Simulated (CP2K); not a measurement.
# Run report: ZrO₂, single-point calculation

ZrO₂ (P4₂/nmc, 6 atoms in the cell), computed with DFT, PBE, Gaussian and plane waves, basis DZVP-MOLOPT-SR-GTH, GTH potentials (CP2K 2026.2).

The structure derives from an entry of the Crystallography Open Database. The geometry comes from this level: r2SCAN (a point of a series of volumes). It belongs to a series of runs on one base structure; here: volume -6%.

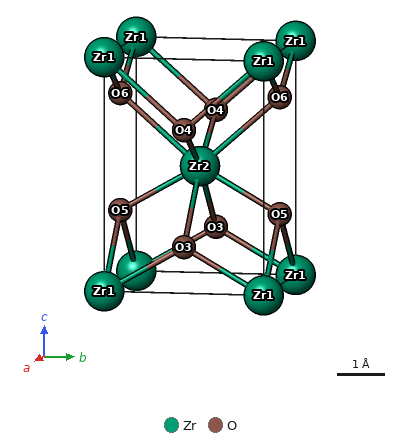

Fig. 1: The input geometry (ball-and-stick view of the cell of the calculation, seen slightly off an axis; atoms are numbered from 1 in the order of the input).

Summary

- outcome: converged
- space group (tolerance 0.01 Å): P4₂/nmc (137)
- free energy: −4322.0782 eV
- pressure: 21.09 GPa
- largest force (length of the vector): 0.291 eV/Å
- hardware: 2 threads of Arm Neoverse V1, 24 GiB of memory available, shared host
- wall time: 43 s (CPU time 69 s)
- peak memory: 0.46 GiB

The cell is under a pressure of 21 GPa at this level, so it is not at its volume of zero pressure.

Input
```
&GLOBAL
 PROJECT run
 RUN_TYPE ENERGY_FORCE
 PRINT_LEVEL LOW
&END GLOBAL
&FORCE_EVAL
 METHOD QS
 STRESS_TENSOR ANALYTICAL
 &DFT
  BASIS_SET_FILE_NAME BASIS_MOLOPT
  POTENTIAL_FILE_NAME GTH_POTENTIALS
  &QS
   EXTRAPOLATION USE_GUESS
  &END QS
  &MGRID
   CUTOFF 500
   REL_CUTOFF 50
  &END MGRID
  &XC
   &XC_FUNCTIONAL PBE
   &END XC_FUNCTIONAL
  &END XC
  &KPOINTS
   SCHEME MONKHORST-PACK 5 5 5
   SYMMETRY F
   FULL_GRID F
  &END KPOINTS
  &SCF
   ADDED_MOS 12
   EPS_SCF 1e-6
   MAX_SCF 80
   &DIAGONALIZATION
   &END DIAGONALIZATION
   &MIXING
    METHOD BROYDEN_MIXING
    ALPHA 0.3
   &END MIXING
   &SMEAR
    METHOD FERMI_DIRAC
    ELECTRONIC_TEMPERATURE [K] 232
   &END SMEAR
   &PRINT
    &ITERATION_INFO
    &END ITERATION_INFO
   &END PRINT
  &END SCF
 &END DFT
 &SUBSYS
  &CELL
   A 3.52751567 0.00000000 0.00000000
   B 0.00000000 3.52751567 0.00000000
   C 0.00000000 0.00000000 5.12047659
  &END CELL
  &COORD
   SCALED
   Zr -0.00000000 0.00000000 -0.00000000
   Zr 0.50000000 0.50000000 0.50000000
   O -0.00000000 0.50000000 0.19696846
   O 0.00000000 0.50000000 0.69696846
   O 0.50000000 0.00000000 0.30303154
   O 0.50000000 0.00000000 0.80303154
  &END COORD
  &KIND Zr
   BASIS_SET DZVP-MOLOPT-SR-GTH
   POTENTIAL GTH-PBE
  &END KIND
  &KIND O
   BASIS_SET DZVP-MOLOPT-SR-GTH
   POTENTIAL GTH-PBE
  &END KIND
 &END SUBSYS
 &PRINT
  &STRESS_TENSOR
  &END STRESS_TENSOR
  &FORCES
  &END FORCES
 &END PRINT
&END FORCE_EVAL
```

Launch command:
```bash
cp2k.psmp -i run.inp
```

What the program printed
```
5lnv0y

 CP2K| version string:                                       CP2K version 2026.2
 CP2K|            -lib tblite libvori libbqb
 CP2K| Input file name                                                   run.inp

 GLOBAL| Force Environment number                                              1
 GLOBAL| Cholesky decomposition library                                ScaLAPACK
 GLOBAL| Direct generalized diagonalization requested                          F
 GLOBAL| Matrix multiplication library                                 ScaLAPACK

 GENERATE|  Preliminary Number of Bonds generated:                             0
 GENERATE|  Achieved consistency in connectivity generation.

 *******************************************************************************
 *******************************************************************************
 **                                                                           **
 **     #####                         ##              ##                      **
 **    ##   ##            ##          ##              ##                      **
 **   ##     ##                       ##            ######                    **
 **   ##     ##  ##   ##  ##   #####  ##  ##   ####   ##    #####    #####    **
 **   ##     ##  ##   ##  ##  ##      ## ##   ##      ##   ##   ##  ##   ##   **
 **   ##  ## ##  ##   ##  ##  ##      ####     ###    ##   ######   ######    **
 **    ##  ###   ##   ##  ##  ##      ## ##      ##   ##   ##       ##        **
 **     #######   #####   ##   #####  ##  ##  ####    ##    #####   ##        **
 **           ##                                                    ##        **
 **                                                                           **
 **                                                ... make the atoms dance   **
 **                                                                           **
 **                      J. Chem. Phys. 152, 194103 (2020)                    **
 **                                                                           **
 *******************************************************************************

 TOTAL NUMBERS AND MAXIMUM NUMBERS

  Total number of            - Atomic kinds:                                   2
                             - Atoms:                                          6
                             - Shell sets:                                     6
                             - Shells:                                        36
                             - Primitive Cartesian functions:                 34
                             - Cartesian basis functions:                    118
                             - Spherical basis functions:                    104

  Maximum angular momentum of- Orbital basis functions:                        3
                             - Local part of the GTH pseudopotential:          2
                             - Non-local part of the GTH pseudopotential:      4

 SCF PARAMETERS         Density guess:                                    ATOMIC
                        --------------------------------------------------------
                        max_scf:                                              80
                        max_scf_history:                                       0
                        max_diis:                                              4
                        --------------------------------------------------------
                        eps_scf:                                        1.00E-06
                        eps_scf_history:                                0.00E+00
                        eps_diis:                                       1.00E-01
                        eps_eigval:                                     1.00E-05
                        --------------------------------------------------------
                        level_shift [a.u.]:                             0.000000
                        added MOs                                        12    0
                        --------------------------------------------------------
                        Mixing method:                            BROYDEN_MIXING
                                                charge density mixing in g-space
                        --------------------------------------------------------
                        Smear method:                                FERMI_DIRAC
                        Electronic temperature [K]:                        232.0
                        Electronic temperature [a.u.]:                  7.35E-04
                        Accuracy threshold:                             1.00E-10
                        --------------------------------------------------------
                        No outer SCF

 Extrapolation method: initial_guess

 Number of electrons:                                                         48
 Number of occupied orbitals:                                                 24
 Number of molecular orbitals:                                                36

 Number of orbital functions:                                                104
 Number of independent orbital functions:                                    104

 SCF WAVEFUNCTION OPTIMIZATION

  ------------------------------------------------------------------------------
     1 NoMix/Diag. 0.30E+00    2.0     1.88655249      -159.5494794627 -1.60E+02
     2 Broy./Diag. 0.30E+00    2.5     0.28624955      -153.3984997459  6.15E+00
     3 Broy./Diag. 0.30E+00    2.5     0.07051353      -158.3991786173 -5.00E+00
     4 Broy./Diag. 0.30E+00    2.5     0.02237938      -158.9179213218 -5.19E-01
     5 Broy./Diag. 0.30E+00    2.5     0.01596975      -158.5835220017  3.34E-01
     6 Broy./Diag. 0.30E+00    2.5     0.00194274      -158.8299399564 -2.46E-01
     7 Broy./Diag. 0.30E+00    2.5     0.00096531      -158.8356907899 -5.75E-03
     8 Broy./Diag. 0.30E+00    2.5     0.00014925      -158.8346524070  1.04E-03
     9 Broy./Diag. 0.30E+00    2.5     0.00002884      -158.8337956072  8.57E-04
    10 Broy./Diag. 0.30E+00    2.5     0.00000930      -158.8334839453  3.12E-04
    11 Broy./Diag. 0.30E+00    2.5     0.00000105      -158.8334045059  7.94E-05
    12 Broy./Diag. 0.30E+00    2.5     0.00000154      -158.8334330860 -2.86E-05
    13 Broy./Diag. 0.30E+00    2.5     0.00000006      -158.8334481726 -1.51E-05

  *** SCF run converged in    13 steps ***

  Electronic density on regular grids:        -47.9999999998        0.0000000002
  Core density on regular grids:               47.9999999976       -0.0000000024
  Total charge density on r-space grids:       -0.0000000022
  Total charge density g-space grids:          -0.0000000022

  Overlap energy of the core charge distribution:               0.00000000006403
  Self energy of the core charge distribution:               -338.96291348807404
  Core Hamiltonian energy:                                     86.56393418638409
  Hartree energy:                                             119.89720805419957
  Exchange-correlation energy:                                -26.33167692519914
  Electronic entropic energy:                                  -0.00000000000000
  Fermi energy:                                                 0.46393857361132

  Total energy:                                              -158.83344817262554
  Total energy (extrapolated to T->0):                       -158.83344817262554

 ENERGY| Total FORCE_EVAL ( QS ) energy [hartree]           -158.833446885798537

 FORCES| Atomic forces [hartree/bohr]
 FORCES|   Atom     x               y               z               |f|
 FORCES|      1 -2.94267023E-11 -2.57043836E-11  4.36568853E-08   4.36569028E-08
 FORCES|      2 -3.09250425E-11 -3.12041032E-11  4.91989912E-08   4.91990109E-08
 FORCES|      3  2.07077472E-10  2.83242093E-10  5.66511047E-03   5.66511047E-03
 FORCES|      4  2.88122162E-10  1.98054514E-10  5.66535682E-03   5.66535682E-03
 FORCES|      5  1.97809223E-10  2.88090047E-10 -5.66531259E-03   5.66531259E-03
 FORCES|      6  2.83909318E-10  2.07087268E-10 -5.66524668E-03   5.66524668E-03
 FORCES| Sum     9.16566430E-10  9.19565435E-10  8.66305553E-10
 FORCES| Total atomic force                                       1.56082668E-09

 STRESS| Analytical stress tensor [bar]
 STRESS|                        x                   y                   z
 STRESS|      x        2.18517715204E+05   2.56797373967E-04  -1.39599118099E-05
 STRESS|      y        2.56797373967E-04   2.18517907304E+05   1.49632449604E-05
 STRESS|      z       -1.39599118099E-05   1.49632449604E-05   1.95599324663E+05
 STRESS| 1/3 Trace                                             2.10878315724E+05
 STRESS| Determinant                                           9.33987437080E+15

 STRESS| Eigenvectors and eigenvalues of the analytical stress tensor [bar]
 STRESS|                        1                   2                   3
 STRESS| Eigenvalues   1.95599324663E+05   2.18517715203E+05   2.18517907304E+05
 STRESS|      x           0.000000000609      0.999999106504      0.001336783733
 STRESS|      y          -0.000000000653     -0.001336783733      0.999999106504
 STRESS|      z           1.000000000000     -0.000000000610      0.000000000652
```

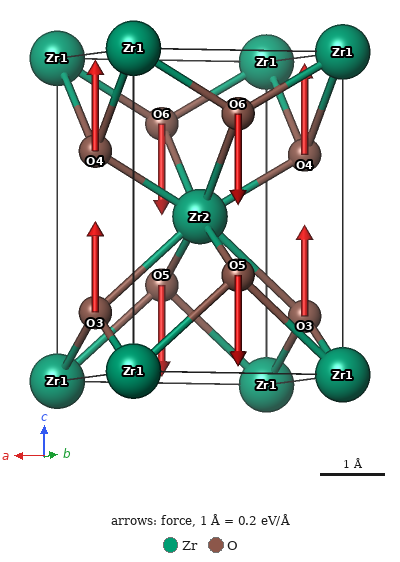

Fig. 2: Forces on the atoms as red arrows (ball-and-stick view of the cell of the calculation, seen at an oblique angle; atoms are numbered from 1 in the order of the input). The largest act on all 4 O atoms (0.29 eV/Å). The geometry is not a stationary point of this energy.
